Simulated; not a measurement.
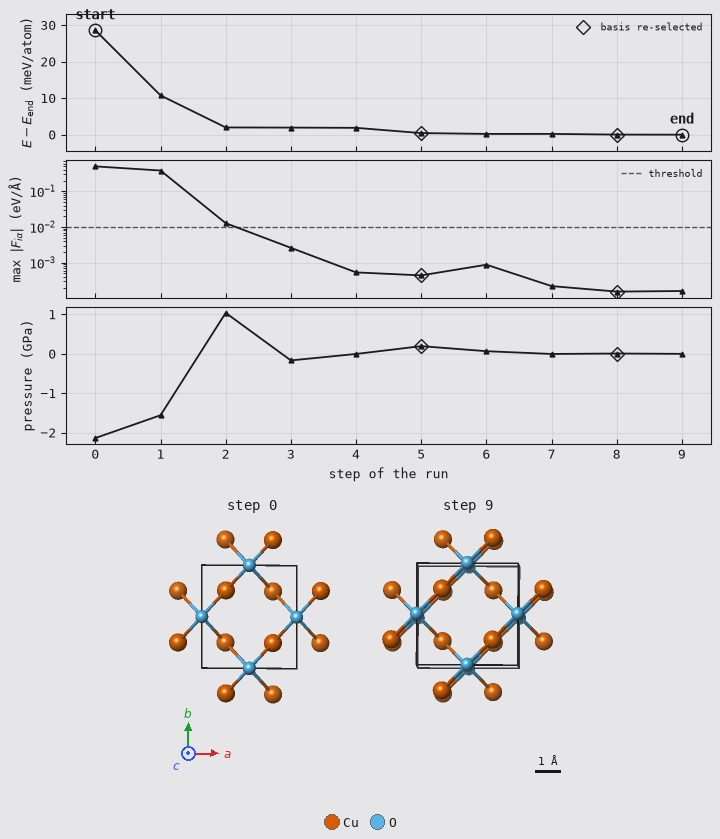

First and last geometry of a relaxation of crystalline CuO (set up in P1), with the history of the run. The picture is a ball-and-stick view of the cell of the calculation, seen along the c axis.

Case: cell sheared at random, sigma 0.06, atoms nudged by 0.01 Å; relaxed back.

Computed with DFT PBE, scalar-relativistic, plane waves, PAW.

Input file:
```yaml
crystal:
  lattice:
    - [3.8978877304, 0.0155032269, -0.0479606686]
    - [-0.0155463584, -4.2326275694, 0.114276141]
    - [0.0593276211, 0.1409680518, -5.4108185406]
  atoms:
    - { symbol: Cu, position: [0.7488058893, 0.2469561697, 0.9977076896] }
    - { symbol: Cu, position: [0.2535742188, 0.7556025287, 0.9976890304] }
    - { symbol: Cu, position: [0.7501057863, 0.7485689719, 0.4982617303] }
    - { symbol: Cu, position: [0.2482106572, 0.2494973366, 0.499915569] }
    - { symbol: O, position: [0.4988172485, -0.0029292714, 0.7548277524] }
    - { symbol: O, position: [-0.0009793551, 0.5009613046, 0.7507046189] }
    - { symbol: O, position: [0.5017505902, 0.0022391388, 0.2491472207] }
    - { symbol: O, position: [-0.0002850352, 0.4991038212, 0.2517463888] }
basis:
  ecutwfc: 420
kpoints:
  mp_grid: { grid: [8, 8, 8] }
hamiltonian:
  xc: pbe
scf:
  occupations: { method: gaussian, width: 0.15 }
output:
  forces: true
  stress: true
  eigenvalues: true
relax:
  adjacent_minimum: "off"
  f_tol: 0.01
  max_steps: 80
  cell: { stress_tol: 0.1 }
```

Run as
```bash
dft run input.yaml --threads 2 --pin off --max-ram 5120MiB --backend cpu --events-out ev --progress --plain --runs-dir out
```

**Read the history and describe the run.**

The run was cut off at its time limit before the program reported convergence, but its last step already meets the force threshold: the largest component is 0.00016 eV/Å against 0.01 eV/Å. The pressure is within 0.01 GPa of its target. Cu2 moves most relative to the cell: 0.030 Å along [−2 −3 1]. By element the largest moves are Cu 0.030 Å, O 0.028 Å. The drawn cell changes as follows: a 3.898 → 4.159 Å (+6.7 %), b 4.234 → 4.180 Å (−1.3 %), c 5.413 → 5.152 Å (−4.8 %), α 93.0° → 90.0°, β 88.7° → 90.0°, γ 90.5° → 90.0°; the volume changes by +0.4 %. Among the contacts that change: Cu4–O5 2.058 → 1.958 Å, Cu2–O8 2.032 → 1.958 Å, Cu4–O8 2.022 → 1.958 Å, Cu3–O8 1.910 → 1.958 Å. Bond angles that change, for instance: Cu1–O7–Cu3 122.5° → 115.9°, Cu2–O5–Cu4 122.1° → 115.9°, Cu1–O7–Cu2 92.2° → 97.7°. Within 0.06 Å the space group is P-1 at the start and P4_2/mmc at the end; at a tighter tolerance it can be lower. After 7 accepted moves (9 points after the start) the energy has fallen by 28.6 meV per atom. The largest force component goes from 0.5 to 0.00016 eV/Å. The pressure goes from −2.14 to 0.00 GPa. The SCF was repeated twice at an unchanged geometry on a basis and grid sized afresh for the cell, which shifted the energy by 1.4 meV per atom at most.

The PBE cell relaxation behind this (8 atoms in its input) was stopped at its time limit after 17 min of wall time on 2 threads of Arm Neoverse V1, with a peak memory of 1.1 GiB. The host was shared, so the time is rough. The program was a development build.
